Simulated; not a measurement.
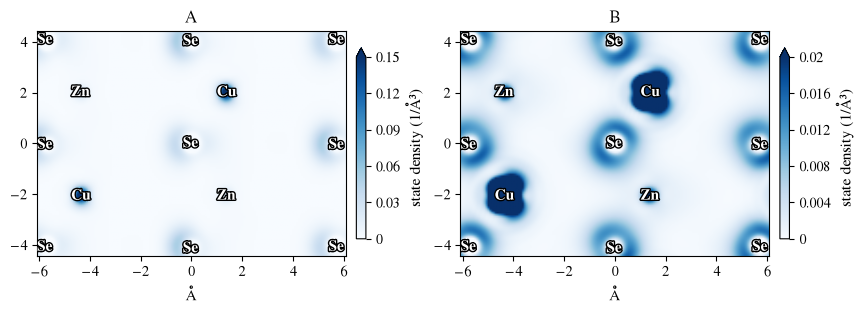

ZnCu2SnSe4: densities of the states in two energy windows, on the (110) plane of the conventional cell.

Space group I-4. The cell comes from a database of computed structures, not from a measurement.

These are results of DFT PBE, scalar-relativistic, plane waves, PAW, not measurements.

The plotted fields are those of the smooth pseudo-waves, so they aren't physical inside the PAW spheres.

Match the panels to the energy ranges (zero at the Fermi level): −1.2 to 0.0 eV and 0.0 to +1.2 eV.

Answer. Panel A: 0.0 to +1.2 eV, the empty states just over the Fermi level, mainly Se 4p (60 %), Sn 5s (25 %) and Cu 3d (10 %).
Panel B: −1.2 to 0.0 eV, the filled states just under the Fermi level, mainly Cu 3d (55 %) and Se 4p (40 %).
The characters are Löwdin shares on a minimal set of atomic orbitals.

Run time: 39 s on 2 threads of Intel(R) Xeon(R) Processor @ 2.70GHz, on a shared host, peak memory 0.87 GiB.
